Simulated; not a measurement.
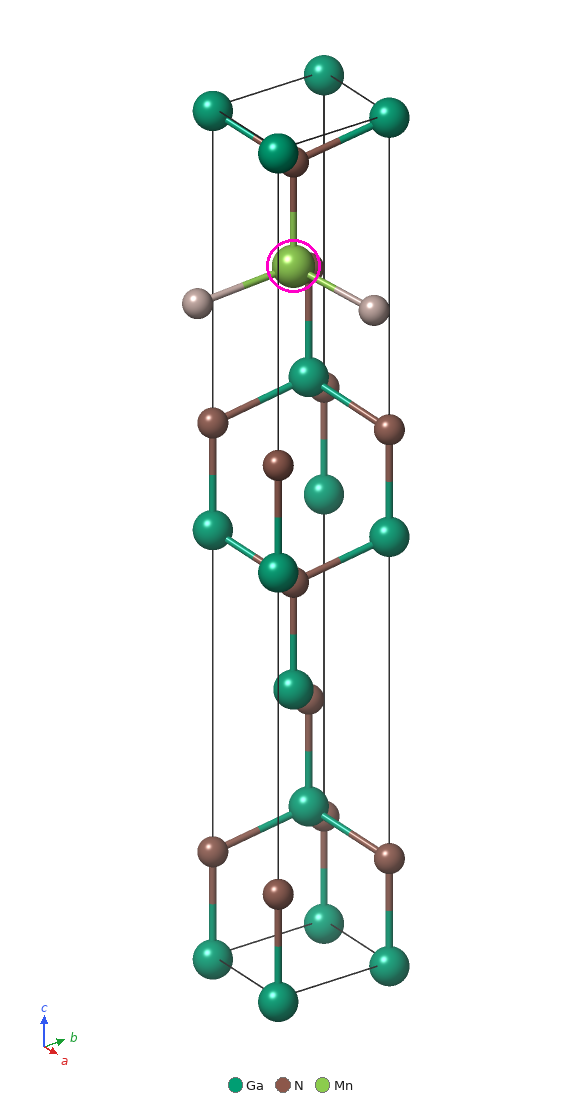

Drawn in the ball-and-stick manner and seen slightly off an axis. The conventional unit cell is drawn as a box. The neighbours of the ringed atom that lie outside the box are added in fainter colours.

Question: Formula?

Answer: MnGa₅N₆. The cell holds 1 Mn, 5 Ga, 6 N, counting shared atoms by their share.

Question: Describe the circled atom and its bonds.

Answer: It is the only manganese atom in the cell, bonded to four N in a tetrahedral arrangement.

Question: Lattice type?

Answer: Primitive hexagonal lattice; the crystal system is trigonal.

Question: Name the space group.

Answer: P3m1 (No. 156).

Question: What surrounds each Ga atom?

Answer: Four N in a tetrahedral arrangement.

Question: Is the bonded network molecular, chain-like, layered or three-dimensional?

Answer: The bonds build a three-dimensional framework.

Its origin is a structure listed in the Materials Project. The structure drawn was relaxed with DFT PBEsol, scalar-relativistic, plane waves, PAW.

Cost: the PBEsol cell relaxation behind this (12 atoms in its input) needed 6.2 min of wall time on 2 threads of Arm Neoverse V1, with a peak memory of 0.82 GiB. The host was shared, so the time is rough. The program was a development build.
